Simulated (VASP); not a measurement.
# Optical-spectrum calculation of TiS2 (part 3 of 3)

Continued. System: TiS2 (3 atoms in the cell). Method: Kohn-Sham DFT of a periodic cell, PBE, VASP PAW PBE potentials, recommended, no spin polarisation (VASP 6.6.1); cutoff 520 eV, 18×18×10 k-mesh, Gaussian smearing of 0.05 eV. The structure derives from an entry of the Crystallography Open Database.

Geometry of the input (Å; fractional positions):
```
3.3585  0.0000  0.0000
-1.6792  2.9085  0.0000
0.0000  0.0000  5.5231
Ti 0.0000  0.0000  0.0000
S  0.3333  0.6667  0.2588
S  0.6667  0.3333  0.7412
```

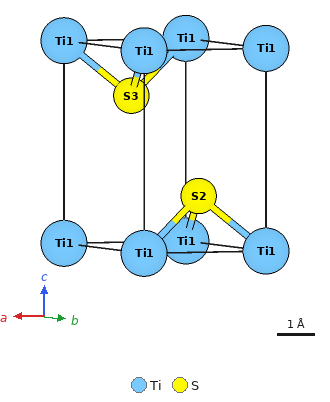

**Figure 1.** The structure (ball-and-stick view of the cell of the calculation, seen at an oblique angle; atoms are numbered from 1 in the order of the input).

### Parts of OUTCAR, continued
```
   108.84421     0.95992     0.95992     0.95988    -0.00000    -0.00000     0.00000

  frequency dependent IMAGINARY DIELECTRIC FUNCTION (independent particle, no local field effects) current-current
     E(ev)      X         Y         Z        XY        YZ        ZX
  --------------------------------------------------------------------------------------------------------------
     0.00000    71.25917    71.25917    41.72828    -0.00000     0.00000     0.00000
     1.09944    19.21698    19.21698    12.87403     0.00000    -0.00000     0.00000
     2.19887    15.09418    15.09418     7.46617    -0.00000    -0.00000    -0.00000
     3.29831     9.16643     9.16643     6.58518     0.00000    -0.00000     0.00000
     4.39775    11.14043    11.14043    12.24136    -0.00000     0.00000     0.00000
     5.49718     5.96152     5.96152     7.45624     0.00000    -0.00000    -0.00000
     6.59662     3.92758     3.92758     4.95057    -0.00000     0.00000    -0.00000
     7.69606     1.45183     1.45183     2.74828     0.00000    -0.00000    -0.00000
     8.79549     3.32739     3.32739     5.34878    -0.00000    -0.00000    -0.00000
     9.89493     6.16400     6.16400     5.92689     0.00000    -0.00000     0.00000
    10.99436     3.61631     3.61631     3.52740    -0.00000    -0.00000     0.00000
    12.09380     3.74802     3.74802     3.79975    -0.00000    -0.00000     0.00000
    13.19324     2.42728     2.42728     2.28655    -0.00000     0.00000    -0.00000
    14.29267     1.83349     1.83349     1.74079    -0.00000    -0.00000     0.00000
    15.39211     1.18978     1.18978     0.88385    -0.00000     0.00000    -0.00000
    16.49155     0.70134     0.70134     0.62313     0.00000     0.00000    -0.00000
    17.59098     0.54008     0.54008     0.54968     0.00000     0.00000    -0.00000
    18.69042     0.35839     0.35839     0.47399     0.00000     0.00000    -0.00000
    19.78986     0.22818     0.22818     0.28021     0.00000     0.00000    -0.00000
    20.88929     0.19286     0.19286     0.18105    -0.00000    -0.00000     0.00000
    21.98873     0.18027     0.18027     0.13991     0.00000     0.00000     0.00000
    23.08817     0.12615     0.12615     0.12783     0.00000     0.00000    -0.00000
    24.18760     0.10507     0.10507     0.11522    -0.00000     0.00000    -0.00000
    25.28704     0.08571     0.08571     0.09245     0.00000     0.00000    -0.00000
    26.38648     0.07227     0.07227     0.08539     0.00000    -0.00000    -0.00000
    27.48591     0.06913     0.06913     0.08163    -0.00000     0.00000     0.00000
    28.58535     0.05096     0.05096     0.07057     0.00000    -0.00000     0.00000
    29.68478     0.05134     0.05134     0.05701     0.00000    -0.00000    -0.00000
    30.78422     0.04321     0.04321     0.04862    -0.00000    -0.00000     0.00000
    31.88366     0.04485     0.04485     0.04786    -0.00000     0.00000    -0.00000
    32.98309     0.04794     0.04794     0.05617    -0.00000    -0.00000     0.00000
    34.08253     0.42044     0.42044     0.75088    -0.00000     0.00000     0.00000
    35.18197     1.00612     1.00612     0.61651    -0.00000     0.00000    -0.00000
    36.28140     0.12062     0.12062     0.09828     0.00000     0.00000    -0.00000
    37.38084     0.58629     0.58629     0.64263     0.00000    -0.00000     0.00000
    38.48028     0.02894     0.02894     0.04525    -0.00000    -0.00000     0.00000
    39.57971     0.01198     0.01198     0.01528     0.00000     0.00000     0.00000
    40.67915     0.03623     0.03623     0.06199    -0.00000    -0.00000    -0.00000
    41.77859     0.06236     0.06236     0.06811     0.00000     0.00000    -0.00000
    42.87802     0.05728     0.05728     0.04388     0.00000     0.00000    -0.00000
    43.97746     0.04261     0.04261     0.03902    -0.00000    -0.00000     0.00000
    45.07690     0.02199     0.02199     0.02571     0.00000     0.00000    -0.00000
    46.17633     0.02673     0.02673     0.02734    -0.00000    -0.00000     0.00000
    47.27577     0.01352     0.01352     0.01013     0.00000     0.00000     0.00000
    48.37521     0.00635     0.00635     0.00699     0.00000     0.00000     0.00000
    49.47464     0.00392     0.00392     0.00460    -0.00000     0.00000    -0.00000
    50.57408     0.00333     0.00333     0.00340    -0.00000    -0.00000     0.00000
    51.67351     0.00682     0.00682     0.00553     0.00000     0.00000    -0.00000
    52.77295     0.00787     0.00787     0.00658    -0.00000     0.00000     0.00000
    53.87239     0.00668     0.00668     0.00708     0.00000    -0.00000    -0.00000
    54.97182     0.00761     0.00761     0.00696    -0.00000     0.00000    -0.00000
    56.07126     0.00712     0.00712     0.00783     0.00000    -0.00000    -0.00000
    57.17070     0.00848     0.00848     0.00975    -0.00000    -0.00000    -0.00000
    58.27013     0.01240     0.01240     0.01271    -0.00000    -0.00000    -0.00000
    59.36957     0.00422     0.00422     0.00464     0.00000    -0.00000     0.00000
    60.46901     0.00542     0.00542     0.00519     0.00000     0.00000     0.00000
    61.56844     0.00253     0.00253     0.00273     0.00000     0.00000    -0.00000
    62.66788     0.00270     0.00270     0.00269     0.00000     0.00000    -0.00000
    63.76732     0.00606     0.00606     0.00454     0.00000     0.00000    -0.00000
    64.86675     0.00599     0.00599     0.00597     0.00000    -0.00000     0.00000
    65.96619     0.00291     0.00291     0.00289    -0.00000    -0.00000     0.00000
    67.06563     0.00308     0.00308     0.00211    -0.00000     0.00000     0.00000
    68.16506     0.00384     0.00384     0.00338    -0.00000    -0.00000    -0.00000
    69.26450     0.00188     0.00188     0.00154     0.00000    -0.00000    -0.00000
    70.36393     0.00091     0.00091     0.00136    -0.00000     0.00000     0.00000
    71.46337     0.00076     0.00076     0.00131    -0.00000     0.00000    -0.00000
    72.56281     0.00128     0.00128     0.00236    -0.00000     0.00000     0.00000
    73.66224     0.00142     0.00142     0.00171     0.00000    -0.00000    -0.00000
    74.76168     0.00097     0.00097     0.00131    -0.00000     0.00000     0.00000
    75.86112     0.00171     0.00171     0.00170     0.00000    -0.00000     0.00000
    76.96055     0.00164     0.00164     0.00195    -0.00000    -0.00000     0.00000
    78.05999     0.00126     0.00126     0.00161    -0.00000    -0.00000     0.00000
    79.15943     0.00258     0.00258     0.00177    -0.00000     0.00000    -0.00000
    80.25886     0.00264     0.00264     0.00142     0.00000    -0.00000     0.00000
    81.35830     0.00180     0.00180     0.00148    -0.00000     0.00000    -0.00000
    82.45774     0.00264     0.00264     0.00185    -0.00000    -0.00000     0.00000
    83.55717     0.00112     0.00112     0.00282    -0.00000    -0.00000     0.00000
    84.65661     0.00135     0.00135     0.00145     0.00000    -0.00000     0.00000
    85.75605     0.00199     0.00199     0.00124     0.00000    -0.00000    -0.00000
    86.85548     0.00149     0.00149     0.00114     0.00000    -0.00000    -0.00000
    87.95492     0.00126     0.00126     0.00147    -0.00000    -0.00000    -0.00000
    89.05435     0.00116     0.00116     0.00074     0.00000    -0.00000    -0.00000
    90.15379     0.00015     0.00015     0.00018     0.00000     0.00000     0.00000
    91.25323     0.00002     0.00002     0.00006    -0.00000    -0.00000     0.00000
    92.35266     0.00001     0.00001     0.00001     0.00000    -0.00000     0.00000
    93.45210     0.00001     0.00001     0.00001     0.00000    -0.00000     0.00000
    94.55154     0.00001     0.00001     0.00001     0.00000    -0.00000     0.00000
    95.65097     0.00001     0.00001     0.00001     0.00000    -0.00000     0.00000
    96.75041     0.00000     0.00000     0.00000     0.00000    -0.00000     0.00000
    97.84985     0.00000     0.00000     0.00000     0.00000    -0.00000     0.00000
    98.94928     0.00000     0.00000     0.00000     0.00000    -0.00000     0.00000
   100.04872     0.00000     0.00000     0.00000     0.00000    -0.00000     0.00000
   101.14816     0.00000     0.00000     0.00000     0.00000    -0.00000     0.00000
   102.24759     0.00000     0.00000     0.00000     0.00000    -0.00000     0.00000
   103.34703     0.00000     0.00000     0.00000     0.00000    -0.00000     0.00000
   104.44647     0.00000     0.00000     0.00000     0.00000    -0.00000     0.00000
   105.54590     0.00000     0.00000     0.00000     0.00000    -0.00000     0.00000
   106.64534     0.00000     0.00000     0.00000     0.00000    -0.00000     0.00000
   107.74478     0.00000     0.00000     0.00000     0.00000    -0.00000     0.00000
   108.84421     0.00000     0.00000     0.00000     0.00000    -0.00000     0.00000

  frequency dependent      REAL DIELECTRIC FUNCTION (independent particle, no local field effects) current-current
     E(ev)        X           Y           Z          XY          YZ          ZX
  --------------------------------------------------------------------------------------------------------------
     0.00000    26.71444    26.71444    16.21101    -0.00000     0.00000     0.00000
     1.09944    25.50609    25.50609    14.51018    -0.00000    -0.00000     0.00000
     2.19887    -3.66041    -3.66041     7.84708    -0.00000    -0.00000     0.00000
     3.29831     6.20016     6.20016    10.97447     0.00000    -0.00000    -0.00000
     4.39775     2.45167     2.45167     4.21858     0.00000     0.00000    -0.00000
     5.49718    -2.52557    -2.52557    -1.25213     0.00000    -0.00000     0.00000
     6.59662    -1.80306    -1.80306    -0.40321    -0.00000    -0.00000     0.00000
     7.69606     0.89420     0.89420     1.23474     0.00000     0.00000    -0.00000
     8.79549     2.73429     2.73429     2.81349     0.00000    -0.00000    -0.00000
     9.89493     0.72794     0.72794    -0.81796     0.00000    -0.00000     0.00000
    10.99436    -0.18708    -0.18708    -0.57586    -0.00000    -0.00000    -0.00000
    12.09380    -1.05117    -1.05117    -1.60789    -0.00000     0.00000     0.00000
    13.19324    -1.35745    -1.35745    -1.83777     0.00000     0.00000    -0.00000
    14.29267    -1.68628    -1.68628    -1.80943     0.00000    -0.00000    -0.00000
    15.39211    -1.42823    -1.42823    -1.28380     0.00000     0.00000     0.00000
    16.49155    -0.91230    -0.91230    -0.82393     0.00000    -0.00000    -0.00000
    17.59098    -0.65917    -0.65917    -0.58107    -0.00000     0.00000     0.00000
    18.69042    -0.43201    -0.43201    -0.36313     0.00000    -0.00000     0.00000
    19.78986    -0.22315    -0.22315    -0.26530     0.00000     0.00000     0.00000
    20.88929    -0.01878    -0.01878    -0.04803     0.00000     0.00000    -0.00000
    21.98873     0.12783     0.12783     0.13227     0.00000     0.00000    -0.00000
    23.08817     0.24308     0.24308     0.26333     0.00000     0.00000     0.00000
    24.18760     0.34096     0.34096     0.36063     0.00000     0.00000     0.00000
    25.28704     0.42948     0.42948     0.43534     0.00000    -0.00000     0.00000
    26.38648     0.51029     0.51029     0.50947     0.00000     0.00000    -0.00000
    27.48591     0.57170     0.57170     0.57722     0.00000     0.00000     0.00000
    28.58535     0.64171     0.64171     0.63774     0.00000     0.00000     0.00000
    29.68478     0.71653     0.71653     0.71386     0.00000     0.00000     0.00000
    30.78422     0.80209     0.80209     0.80341     0.00000     0.00000     0.00000
    31.88366     0.89849     0.89849     0.90005     0.00000     0.00000     0.00000
    32.98309     1.06526     1.06526     1.09219     0.00000     0.00000     0.00000
    34.08253     1.55408     1.55408     1.68072    -0.00000    -0.00000     0.00000
    35.18197     1.72527     1.72527     0.90226     0.00000     0.00000    -0.00000
    36.28140     0.03552     0.03552     0.37288    -0.00000    -0.00000     0.00000
    37.38084     0.20496     0.20496     0.20239    -0.00000    -0.00000     0.00000
    38.48028     0.23045     0.23045     0.18584     0.00000     0.00000    -0.00000
    39.57971     0.48514     0.48514     0.48429     0.00000     0.00000    -0.00000
    40.67915     0.60720     0.60720     0.60920     0.00000    -0.00000    -0.00000
    41.77859     0.62263     0.62263     0.61901    -0.00000    -0.00000    -0.00000
    42.87802     0.65290     0.65290     0.63146    -0.00000    -0.00000     0.00000
    43.97746     0.64108     0.64108     0.64185    -0.00000     0.00000     0.00000
    45.07690     0.67565     0.67565     0.66591    -0.00000     0.00000    -0.00000
    46.17633     0.70466     0.70466     0.70127    -0.00000     0.00000    -0.00000
    47.27577     0.72283     0.72283     0.72300     0.00000     0.00000    -0.00000
    48.37521     0.74294     0.74294     0.74312    -0.00000    -0.00000    -0.00000
    49.47464     0.76323     0.76323     0.76327     0.00000     0.00000    -0.00000
    50.57408     0.78104     0.78104     0.77989     0.00000    -0.00000    -0.00000
    51.67351     0.79659     0.79659     0.79396     0.00000     0.00000    -0.00000
    52.77295     0.80691     0.80691     0.80741     0.00000     0.00000    -0.00000
    53.87239     0.81491     0.81491     0.81588    -0.00000     0.00000    -0.00000
    54.97182     0.82438     0.82438     0.82465     0.00000     0.00000    -0.00000
    56.07126     0.83122     0.83122     0.83147     0.00000     0.00000    -0.00000
    57.17070     0.84111     0.84111     0.84138     0.00000     0.00000    -0.00000
    58.27013     0.84109     0.84109     0.84097     0.00000     0.00000    -0.00000
    59.36957     0.84885     0.84885     0.84908     0.00000     0.00000    -0.00000
    60.46901     0.85467     0.85467     0.85474     0.00000     0.00000    -0.00000
    61.56844     0.86218     0.86218     0.86189     0.00000     0.00000    -0.00000
    62.66788     0.86935     0.86935     0.86883     0.00000     0.00000    -0.00000
    63.76732     0.87381     0.87381     0.87286    -0.00000     0.00000    -0.00000
    64.86675     0.87784     0.87784     0.87741     0.00000    -0.00000    -0.00000
    65.96619     0.88240     0.88240     0.88200    -0.00000     0.00000    -0.00000
    67.06563     0.88774     0.88774     0.88658    -0.00000     0.00000    -0.00000
    68.16506     0.89066     0.89066     0.89092    -0.00000     0.00000    -0.00000
    69.26450     0.89300     0.89300     0.89425     0.00000     0.00000    -0.00000
    70.36393     0.89777     0.89777     0.89853     0.00000     0.00000    -0.00000
    71.46337     0.90193     0.90193     0.90229     0.00000     0.00000    -0.00000
    72.56281     0.90588     0.90588     0.90513     0.00000    -0.00000    -0.00000
    73.66224     0.90839     0.90839     0.90832     0.00000     0.00000    -0.00000
    74.76168     0.91202     0.91202     0.91146     0.00000     0.00000    -0.00000
    75.86112     0.91459     0.91459     0.91426     0.00000     0.00000    -0.00000
    76.96055     0.91689     0.91689     0.91733     0.00000     0.00000    -0.00000
    78.05999     0.92008     0.92008     0.91941     0.00000     0.00000    -0.00000
    79.15943     0.92269     0.92269     0.92170     0.00000     0.00000    -0.00000
    80.25886     0.92322     0.92322     0.92374     0.00000     0.00000    -0.00000
    81.35830     0.92602     0.92602     0.92621     0.00000    -0.00000    -0.00000
    82.45774     0.92726     0.92726     0.92831     0.00000     0.00000    -0.00000
    83.55717     0.92957     0.92957     0.93113     0.00000     0.00000    -0.00000
    84.65661     0.93174     0.93174     0.93019     0.00000     0.00000    -0.00000
    85.75605     0.93387     0.93387     0.93339     0.00000     0.00000    -0.00000
    86.85548     0.93480     0.93480     0.93510     0.00000     0.00000    -0.00000
    87.95492     0.93625     0.93625     0.93617     0.00000     0.00000    -0.00000
    89.05435     0.93653     0.93653     0.93691     0.00000     0.00000    -0.00000
    90.15379     0.93930     0.93930     0.93911     0.00000     0.00000    -0.00000
    91.25323     0.94119     0.94119     0.94103     0.00000     0.00000    -0.00000
    92.35266     0.94285     0.94285     0.94278     0.00000     0.00000    -0.00000
    93.45210     0.94438     0.94438     0.94432     0.00000     0.00000    -0.00000
    94.55154     0.94582     0.94582     0.94576     0.00000     0.00000    -0.00000
    95.65097     0.94719     0.94719     0.94713     0.00000     0.00000    -0.00000
    96.75041     0.94849     0.94849     0.94844     0.00000     0.00000    -0.00000
    97.84985     0.94974     0.94974     0.94969     0.00000     0.00000    -0.00000
    98.94928     0.95094     0.95094     0.95089     0.00000     0.00000    -0.00000
   100.04872     0.95209     0.95209     0.95204     0.00000     0.00000    -0.00000
   101.14816     0.95320     0.95320     0.95315     0.00000     0.00000    -0.00000
   102.24759     0.95426     0.95426     0.95422     0.00000     0.00000    -0.00000
   103.34703     0.95529     0.95529     0.95525     0.00000     0.00000    -0.00000
   104.44647     0.95628     0.95628     0.95624     0.00000     0.00000    -0.00000
   105.54590     0.95724     0.95724     0.95720     0.00000     0.00000    -0.00000
   106.64534     0.95817     0.95817     0.95813     0.00000     0.00000    -0.00000
   107.74478     0.95906     0.95906     0.95902     0.00000     0.00000    -0.00000
   108.84421     0.95993     0.95993     0.95989     0.00000     0.00000    -0.00000
```

### CONTCAR
```
TiS2
   1.00000000000000
     3.3584554849999999    0.0000000000000000    0.0000000000000000
    -1.6792277425000000    2.9085077675000002    0.0000000000000000
     0.0000000000000000    0.0000000000000000    5.5230876396999999
  Ti              S
     1     2
Direct
     0.0000000000000000    0.0000000000000000    0.0000000000000000
     0.3333333332999970    0.6666666667000030    0.2587672940129977
     0.6666666667000030    0.3333333332999970    0.7412327059870023

  0.00000000E+00  0.00000000E+00  0.00000000E+00
  0.00000000E+00  0.00000000E+00  0.00000000E+00
  0.00000000E+00  0.00000000E+00  0.00000000E+00
```

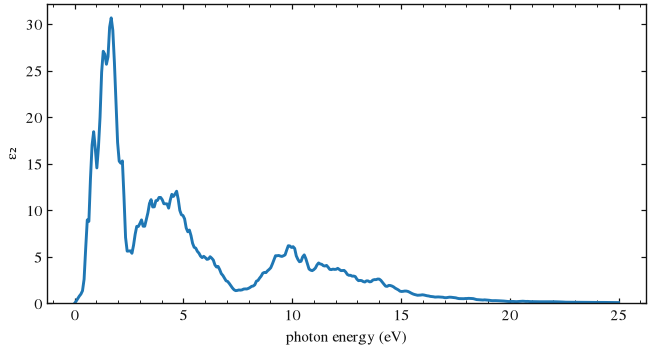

**Figure 2.** Imaginary part of the dielectric function (first component that the program prints). The highest peak, 30.7, lies at 1.69 eV.

Timing: the VASP run behind this (3 atoms in its input) took 90 s of wall time on 4 MPI ranks of Intel Xeon 6975P-C (Granite Rapids). Command: `mpirun -np 4 vasp_std > vasp.out`. The host was shared with other jobs.
